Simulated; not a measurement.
## Electronic structure of BN in real space

Input

```
crystal:
  lattice:
    - [2.5539396017, 0.0, 0.0]
    - [-1.2769698009, 2.2117765748, 0.0]
    - [0.0, 0.0, 4.226855]
  atoms:
    - { symbol: B, position: [0.6666666667, 0.3333333333, 0.999724] }
    - { symbol: B, position: [0.3333333333, 0.6666666667, 0.499724] }
    - { symbol: "N", position: [0.6666666667, 0.3333333333, 0.625276] }
    - { symbol: "N", position: [0.3333333333, 0.6666666667, 0.125276] }
basis:
  ecutwfc: 650.0
kpoints:
  mp_grid: { grid: [12, 12, 6] }
hamiltonian:
  xc: pbesol
scf:
  occupations: { method: gaussian, width: 0.05 }
output:
  forces: true
  stress: true
  eigenvalues: true
  write_density: true
  write_potential: true
  elf: true
  volumetric_format: npy
```

Command:

```sh
dft run input.yaml --threads 1 --pin off --max-ram 2560MiB --backend cpu --events-out ev --progress --plain --runs-dir out
```

Below, planes, directions and counts refer to the conventional cell (a = 2.55 Å, b = 2.55 Å, c = 4.23 Å, α = 90.00°, β = 90.00°, γ = 120.00°).

Space group P6₃mc; a structure from a database of computed crystals, not necessarily the ambient phase; computed pressure about −6 GPa in this cell.

Theory: DFT PBEsol, scalar-relativistic, plane waves, PAW.

The density is the valence pseudo-density of a PAW calculation; it isn't the true density close to the nuclei.

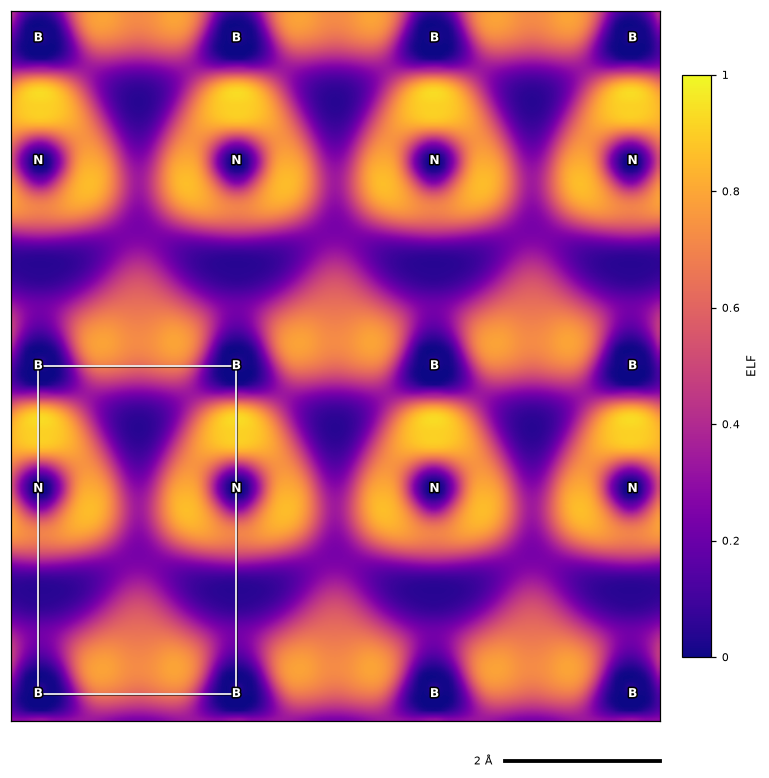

Figure 1. Electron localisation function on the (100) plane of the conventional cell.

> What does the map show?

- The section cuts through B and N sites.
- Atoms just off the plane (B, 0.7 Å away and N, 0.7 Å away) can leave unmarked features too.
- B–N (1.58 Å): the ELF peaks at about 0.95 between the atoms (a polar covalent bond).

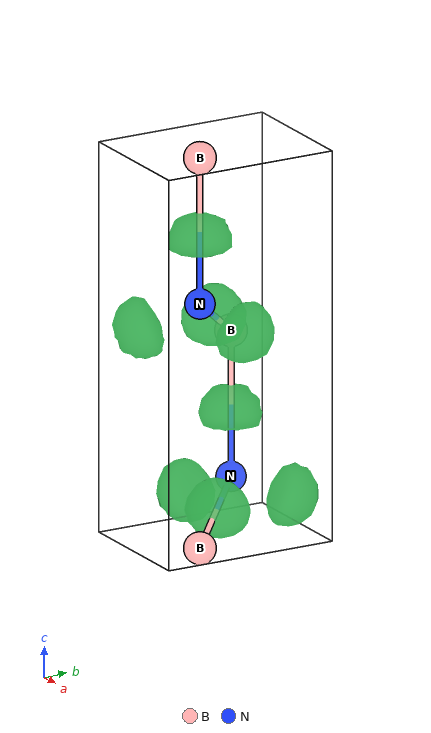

Figure 2. Isosurface of the ELF at 0.85 (green), seen slightly off an axis. Only the valence region is drawn (cores and ρ < 0.01 e/Å³ removed). Sticks mark near contacts.

> Describe the localisation domains.

The ELF exceeds this value in eight regions between bonded B–N atoms (shared pairs), counted in one cell of 4 atoms. Regions shared between cells count once. Profiles from the grid: B–N (1.57 Å): the ELF peaks at about 0.95 between the atoms: a polar covalent bond.

> Does the calculation make it a metal, or give it a gap?

It is gapped, with a Kohn–Sham gap of 5.0 eV on the k-point mesh (the band edges may lie off the mesh, which would make the gap smaller).

Cost: the PBEsol single point behind this (4 atoms in its input) took 9.2 s of wall time on one thread of Intel Xeon at 2.7 GHz, with a peak memory of 0.36 GiB. The host was shared with other jobs. The program was a development build.
